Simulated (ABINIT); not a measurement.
Geometry relaxation of Ge (part 3 of 3)

Continued. System: Ge (I4₁/amd, 2 atoms in the cell). Method: Kohn-Sham DFT of a periodic cell, PBEsol, JTH PAW PBE v2.0, no spin polarisation (ABINIT 10.8.3); cutoff 598.65 eV, 9×9×9 k-mesh, fermi-dirac of 0.05 eV. The structure derives from a Materials Project entry.

Geometry of the input (Å; fractional positions):
```
-2.5745  2.5745  1.3974
2.5745  -2.5745  1.3974
2.5745  2.5745  -1.3974
Ge 0.5000  0.5000  0.0000
Ge 0.2500  0.7500  0.5000
```

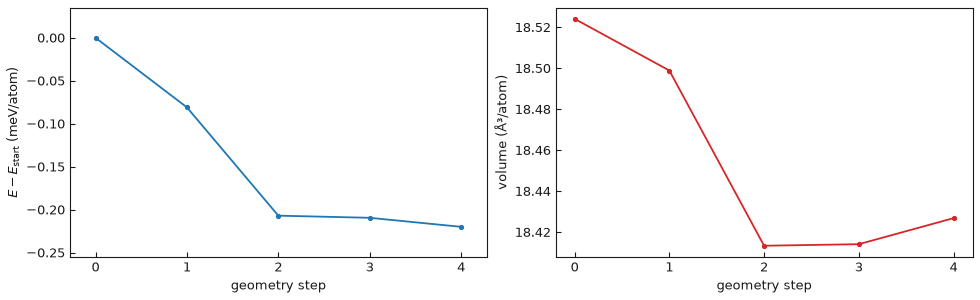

Progress of the relaxation, step by step (steps are counted from 0). The atoms keep their places relative to the cell (all moves are under 0.005 Å). The volume changes by −0.5 %, with a = b 5.149 → 5.132 Å (−0.3 %), c 2.795 → 2.798 Å (+0.1 %). Among the contacts that change: Ge1–Ge2 2.668 → 2.660 Å. The space group stays I4_1/amd (No. 141). The energy falls by 0.2 meV per atom in 4 geometry steps. All forces vanish by symmetry, so only the cell relaxes. (Atoms are counted from 1 in the order of the input.)

Timing: the PBEsol cell relaxation behind this (2 atoms in its input) took 6.3 min on one thread of Arm Neoverse V1. The command was `abinit run.abi > log 2>&1`. The host was shared, so the time is rough.
